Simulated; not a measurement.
# TiCo: what the fields show

Input

```
crystal:
  lattice:
    - [2.98611099, 0.0, 0.0]
    - [0.0, 2.98611099, 0.0]
    - [0.0, 0.0, 2.98611099]
  atoms:
    - { symbol: Ti, position: [0.0, 0.0, 0.0] }
    - { symbol: Co, position: [0.4246511597, 0.5, 0.4246511597], spin: 0.6 }
basis:
  ecutwfc: 420
kpoints:
  mp_grid: { grid: [16, 16, 16] }
hamiltonian:
  xc: pbe
scf:
  occupations: { method: gaussian, width: 0.15 }
output:
  forces: true
  stress: true
  eigenvalues: true
  populations: true
  write_density: true
  write_potential: true
  elf: true
  volumetric_format: npy
magnetization:
  spin_polarized: true
```

Launched as:

```sh
dft run input.yaml --threads 1 --pin off --max-ram 2560MiB --backend cpu --events-out ev --progress --plain --runs-dir out
```

Below, planes, directions and counts refer to the conventional cell (a = 2.99 Å, b = 4.22 Å, c = 4.22 Å, α = 90.00°, β = 90.00°, γ = 90.00°).

Space group Amm2; a structure from a database of computed crystals, not necessarily the ambient phase; changed on purpose from its base cell (atom 2 (Co) moved by (-0.225, -0.225) A along x and z); not relaxed (largest force 1.4 eV/Å); computed pressure about 4 GPa in this cell; spin-polarised.

The calculation used DFT PBE, scalar-relativistic, plane waves, PAW.

In a PAW calculation such maps are meaningful between the atoms, not at the nuclei.

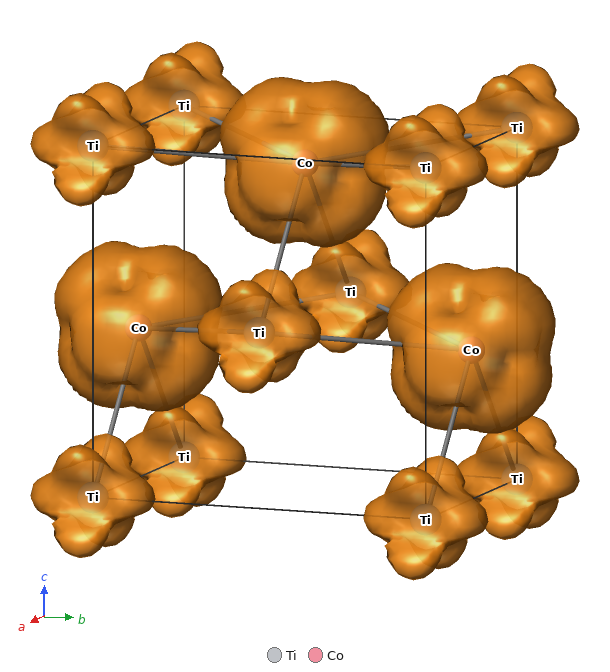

Figure 1. Isosurface of the spin density (up minus down) at +0.015 e/Å³ (orange), seen slightly off an axis. Sticks mark near contacts.

**Which atoms carry the moments, and with what signs?**

The largest spin moments sit on Co: +0.7 μB (×2) in one cell of 4 atoms: parallel main moments, as they must be, since the calculation's own cell holds one magnetic site. The cell of the calculation (2 atoms) carries 0.7 μB of net spin moment.

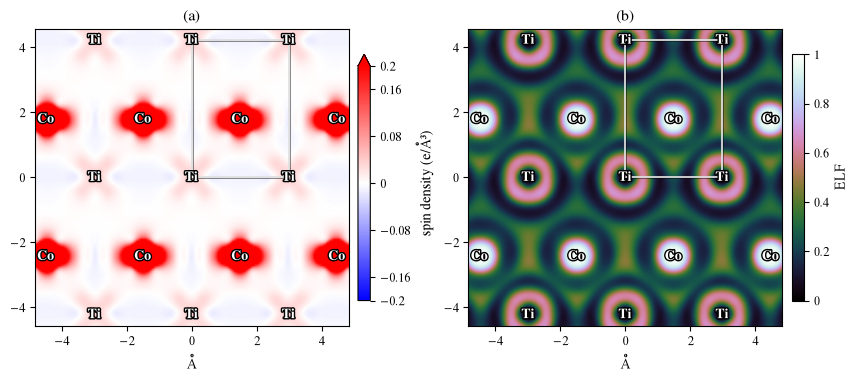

Figure 2. (a) magnetisation density (up minus down); (b) electron localisation function on the (010) plane of the conventional cell.

**What do the fields say about this system?**

The plane passes through Ti and Co nuclei.
Ti–Co (2.33 Å): the ELF is about 0.25 at the midpoint: no shared electron pair shows on this line.
The features right at Ti and Co lie inside the PAW spheres, where the map follows smoothed inner orbitals and isn't to be read closely.

**Does the calculation give a band gap?**

It is metallic or semimetallic at this level of theory: no gap opens.

Run time: the PBE single point behind this (2 atoms in its input) took 1.8 min (wall time) on one thread of Intel Xeon Platinum 8259CL (Skylake/Cascade Lake), with a peak memory of 0.97 GiB. The host was shared, and the program was a development build.
